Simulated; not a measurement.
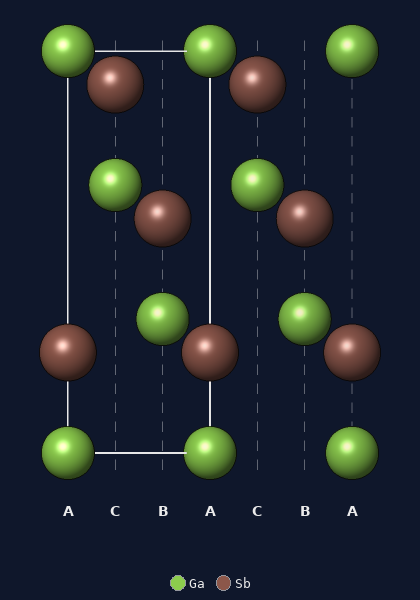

The picture looks along a close-packed row of the hexagonal mesh; [111] points upwards. The dashed lines mark the three columns A (0, 0), B (1/3, 2/3) and C (2/3, 1/3). The box is the hexagonal cell of the face-centred cubic lattice. The sequence starts with the first layer at or above the cell's origin.

The compound is GaSb (space group F-43m, No. 216), taken as a calculation's input that goes back to an entry of the Crystallography Open Database (an earlier step may have relaxed or displaced it).

Read off the stacking sequence over one period.

Ga(A) – Sb(A) – Ga(B) – Sb(B) – Ga(C) – Sb(C) (six layers in 10.63 Å).

How are the Sb layers alone stacked?

Sb layers alone: ABC, the cubic close-packed type.

Which positions between or in the Sb layers do the other atoms fill?

Ga: three tetrahedral sites, counted in one hexagonal cell.

What short polytype symbol fits?

Polytype symbol 3C, the symbol of a tetrahedral polytype (number of double layers in the repeat and lattice).

The PBEsol single point behind this (2 atoms in its input) took 2.1 s (wall time) on 4 threads (processor not recorded). The program was a development build.
